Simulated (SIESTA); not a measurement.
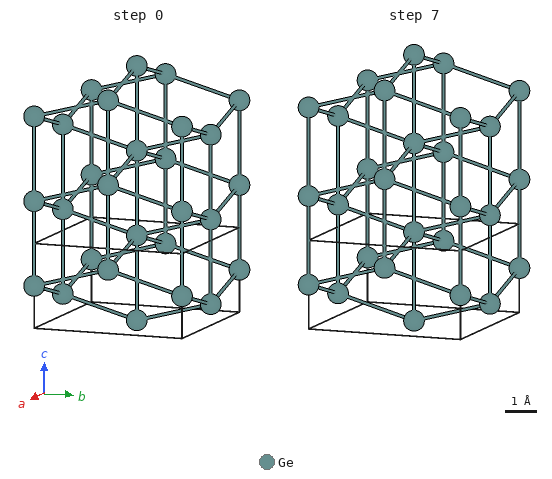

The structure of solid Ge (set up in I4_1/amd) before (left) and after (right) a relaxation, at one scale.

Style: ball-and-stick. Shown: the conventional cell (2 times the calculation's cell), repeated 1 × 1 × 3 with one cell outlined, slightly off an axis. Lengths and directions refer to the drawn axes.

The run lets cell and atoms move.

These are results of Kohn-Sham DFT of a periodic cell, PBE, PseudoDojo 0.4 standard, converted to PSML in SIESTA 5.4.2, not measurements.

Input file:
```
SystemName                      Ge
SystemLabel                     Ge
NumberOfSpecies                 1
NumberOfAtoms                   2
%block ChemicalSpeciesLabel
  1  32 Ge
%endblock ChemicalSpeciesLabel

LatticeConstant                 1.0 Ang
%block LatticeVectors
    -2.5744897190     2.5744897190     1.3974126432
     2.5744897190    -2.5744897190     1.3974126432
     2.5744897190     2.5744897190    -1.3974126432
%endblock LatticeVectors
AtomicCoordinatesFormat         Fractional
%block AtomicCoordinatesAndAtomicSpecies
     0.5000000000     0.5000000000     0.0000000000  1  Ge
     0.2500000000     0.7500000000     0.5000000000  1  Ge
%endblock AtomicCoordinatesAndAtomicSpecies

%block kgrid.MonkhorstPack
    8   0   0  0.0
    0   8   0  0.0
    0   0   8  0.0
%endblock kgrid.MonkhorstPack
XC.Functional                   GGA
XC.Authors                      PBE
PAO.BasisSize                   DZP
PAO.EnergyShift                 0.002 Ry
Mesh.Cutoff                     1200 Ry
OccupationFunction              FD
ElectronicTemperature           0.05 eV
MaxSCFIterations                120
SCF.MustConverge                false
SCF.Mixer.Method                Pulay
SCF.Mixer.Weight                0.25
SCF.Mixer.History               8
SCF.DM.Tolerance                5.0e-05
SCF.H.Tolerance                 1.0e-03 eV
WriteForces                     true
Charge.Mulliken                 end
MD.TypeOfRun                    Broyden
MD.Steps                        40
MD.MaxForceTol                  0.01 eV/Ang
MD.MaxDispl                     0.1 Ang
WriteCoorStep                   true
AtomCoorFormatOut               Fractional
MD.VariableCell                 true
MD.MaxStressTol                 0.05 GPa
```

Command:
```bash
siesta Ge.fdf > Ge.out 2>&1
```

Describe what moved and what it gained.

Answer. The run was cut off at its time limit before it had confirmed the relaxation, so the last structure need not be the relaxed one. The energy falls by 31.8 meV per atom in 7 geometry steps. The pressure goes from 6.14 to −0.75 GPa. No atom moves by more than 0.005 Å relative to the cell. The drawn cell changes as follows: a = b 5.149 → 5.288 Å (+2.7 %), c 2.795 → 2.923 Å (+4.6 %); the volume changes by +10.3 %. Near-neighbour distances that change, for instance: Ge–Ge 2.795 → 2.923 Å, Ge–Ge 2.668 → 2.743 Å. The space group stays I4_1/amd (No. 141).

Time and hardware: the PBE cell relaxation behind this (2 atoms in its input) was stopped at its time limit after 27 min of wall time on one thread of Intel Xeon Platinum 8488C (Sapphire Rapids). The host was shared with other jobs.
